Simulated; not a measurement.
## A series of single points on Li2S

System: Li2S (3 atoms in the cell).
Method: DFT r2SCAN, scalar-relativistic, plane waves, PAW, no spin polarisation.

The 5 runs differ only in the geometry, by a strain of the cell at fixed fractional positions. Against run 3, the strain is εxx = η and εyy = η. The structure derives from an entry of the Crystallography Open Database.

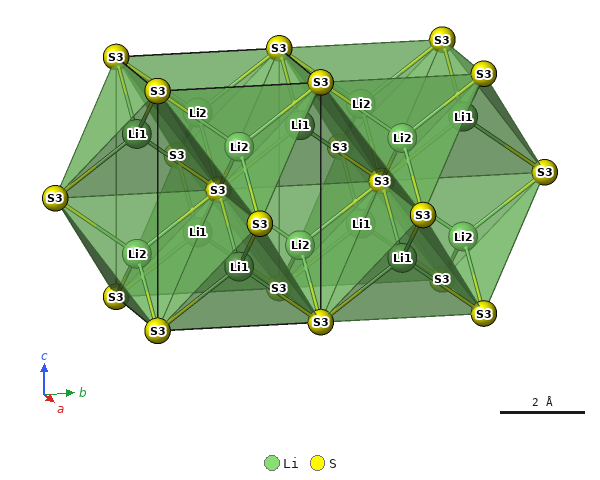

Figure 1. The structure of run 3 (polyhedral view of the cell 2 times as large as that of the calculation, set on its symmetry axes, repeated 1 × 2 × 1, seen slightly off an axis; polyhedra are completed across the faces of the cell; atoms are numbered from 1 in the order of the input). An atom can appear more than once, as a periodic image.

**Input of run 3**
```yaml
crystal:
  lattice:
    - [0.0, 2.854, 2.93962]
    - [2.854, 0.0, 2.93962]
    - [2.854, 2.854, 0.0]
  atoms:
    - { symbol: Li, position: [0.25, 0.25, 0.25] }
    - { symbol: Li, position: [0.75, 0.75, 0.75] }
    - { symbol: S, position: [0.0, 0.0, 0.0] }
basis:
  ecutwfc: 500
kpoints:
  mp_grid: { grid: [8, 8, 8] }
hamiltonian:
  xc: r2scan
scf:
  occupations: { method: gaussian, width: 0.05 }
output:
  forces: true
  stress: true
  eigenvalues: true
```

Command:
```bash
dft run input.yaml --threads 1 --pin off --max-ram 2560MiB --backend cpu --events-out ev --progress --plain --runs-dir out
```

Lattice vectors (Å) and fractional positions of run 3:
```
   0.000000    2.854000    2.939620
   2.854000    0.000000    2.939620
   2.854000    2.854000    0.000000
Li  0.250000  0.250000  0.250000
Li  0.750000  0.750000  0.750000
S   0.000000  0.000000  0.000000
```

Run 2 differs from it as follows:
```diff
-    - [0.0, 2.854, 2.93962]
-    - [2.854, 0.0, 2.93962]
-    - [2.854, 2.854, 0.0]
+    - [0.0, 2.81119, 2.93962]
+    - [2.81119, 0.0, 2.93962]
+    - [2.81119, 2.81119, 0.0]
```

**Results, with one run withheld**

```tsv
run	strain parameter η (%)	free energy per atom, from the lowest run given (meV)	pressure (GPa)	gap on the mesh (eV)
1	−3.0000	4.17	0.96	3.69
2	−1.5000	?	?	?
3	0.0000	0.00	−1.52	3.82
4	1.5000	4.67	−2.54	3.87
5	3.0000	13.33	−3.42	3.92
```

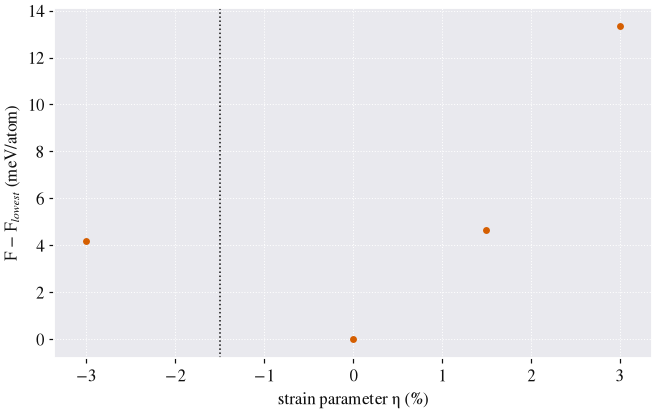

Figure 2. Free energy per atom of the runs given; the dotted line marks run 2.

Fit the runs given and predict run 2.

A quadratic polynomial in the coordinate, fitted to the 4 runs given, misses them by at most 0.11 meV per atom. With x = η − 0.3750, it reads F = 0.79563 + 2.2593 x + 0.96444 x² (meV per atom). At run 2 it gives −0.05 meV per atom, and the run itself gives −0.30. The fit has its minimum at η = −0.7963 %. The gap on the mesh goes, without turning, from 3.69 eV in run 1 to 3.92 eV in run 5; run 2 has 3.76 eV. These are gaps of this functional on this mesh, which can miss the band edges; they aren't the measured gap.

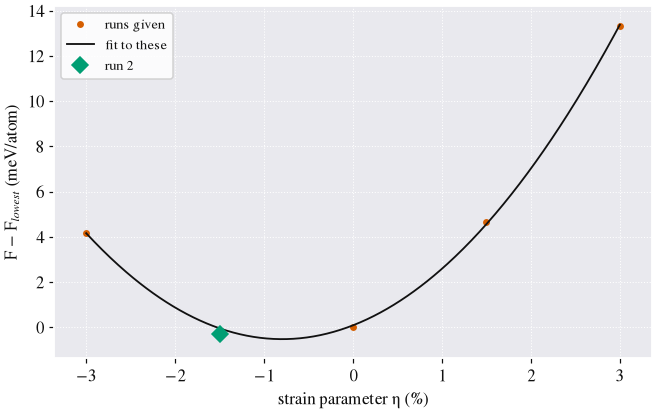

Figure 3. The fit and the withheld run.

**Output, shortened to warnings, some set-up lines, iterations and results (run 2)**
```
Basis set: ecut = 500 eV, 1203 PW (Γ), exchange–correlation on 120×120×120 points (64 copies of the dense FFT grid, shifted against one another)
Symmetry: 16 space group operations
k-points: 59 of 512
Initial density: superposition of atomic densities (neutral atoms: chi_scale 0, normalization atom), corrected by the library's trained network
[...]
SCF iter   1: F=—  HF=-1320.537871 eV  |F-HF|=—  |Δ(HF+E_count)|=         —  Δρ=3.60e-3  dr2=2.98e-3  dr2_τ=6.63e-3  ethr=1.77e-3  ⟨swp⟩=5.1  Hψ=3858  notcnv=0
SCF iter   2: F=—  HF=-1320.601823 eV  |F-HF|=—  |Δ(HF+E_count)|=   6.40e-2  Δρ=2.00e-3  dr2=1.19e-3  dr2_τ=2.90e-5  ethr=2.48e-5  ⟨swp⟩=2.0  Hψ=1652  notcnv=0
SCF iter   3: F=—  HF=-1320.602205 eV  |F-HF|=—  |Δ(HF+E_count)|=   3.82e-4  Δρ=3.23e-4  dr2=7.91e-5  dr2_τ=7.42e-6  ethr=9.94e-6  ⟨swp⟩=2.4  Hψ=1026  notcnv=0
SCF iter   4: F=—  HF=-1320.602231 eV  |F-HF|=—  |Δ(HF+E_count)|=   2.65e-5  Δρ=8.31e-5  dr2=2.01e-6  dr2_τ=2.16e-7  ethr=6.60e-7  ⟨swp⟩=2.0  Hψ=791  notcnv=0
SCF iter   5: F=—  HF=-1320.602236 eV  |F-HF|=—  |Δ(HF+E_count)|=   4.46e-6  Δρ=3.70e-5  dr2=5.98e-7  dr2_τ=4.47e-8  ethr=1.67e-8  ⟨swp⟩=2.7  Hψ=903  notcnv=0
SCF iter   6: F=-1320.602236 eV  HF=-1320.602236 eV  |F-HF|=2.89e-8  |Δ(HF+E_count)|=   5.04e-7  Δρ=1.12e-5  dr2=7.74e-8  dr2_τ=3.49e-9  ethr=8.33e-10  ⟨swp⟩=3.0  Hψ=2334  …
SCF 1 converged in 6 iterations: F = -1320.602236 eV  dr2 = 7.74e-8
SCF converged after 6 iterations
Free energy (F): -1320.602236 eV
Harris-Foulkes:  -1320.602236 eV  (|F-HF|=2.89e-8)
Internal energy: -1320.602236 eV  (E = F + TS)
E sigma→0 (E₀):  -1320.602236 eV
Fermi energy:    3.974134 eV
--- Per-component energies (eV) ---
  E_band       = -187.718753
  E_kinetic    = 152.610836
  E_local      = -369.611857  (includes V_loc(G=0)·N_el)
  E_nonlocal   = -38.399450
  E_hartree    = 112.550131
  E_xc         = -114.354994
  E_vxc        = -126.717034  (∫ρ·V_xc dr)
  E_paw        = -653.264252  (= ΣΔE_a)
  E_vpaw       = -37.076235  (= ΣTr[D̂ρ^β])
  E_aug_tail   = -0.000207  (compensation charges beyond the density's cutoff)
  E_vtau       = 6.375955  (kinetic-family band-sum trace: ∫τ·v_τ [+ j·A + Jᵃ·Aᵃ] dr)
  E_ewald      = -410.022677
  E_core_change = -0.109767  (= ΣΔE_core)
  E_smearing   = -0.000000  (= −TS)
  E_closure    = -0.000000  (closes the sum)
  Σ components = -1320.602236   (vs F -1320.602236, Δ=0.00e0)
--- Forces (eV/Å), atoms counted from 1 ---
  atom   1  Li     0.00000000     0.00000000    -0.00000000
  atom   2  Li     0.00000000     0.00000000     0.00000000
  atom   3  S      0.00000000     0.00000000     0.00000000
  max |Σ_I F_I| component: 4.16e-17 eV/Å
--- Stress (GPa, compression-positive) ---
        0.684202       0.000000      -0.000000
        0.000000       0.684202      -0.000000
       -0.000000      -0.000000      -2.465319
  P = ⅓ Tr σ = -0.3656 GPa (-3.656 kbar)
```

Cost: 5 timed runs behind this (r2SCAN single point; inputs of 3 atoms) took 2.4 to 4.3 s of wall time each (median 3.7 s), on one thread of Arm Neoverse V2. The hosts were shared, and the program was a development build.
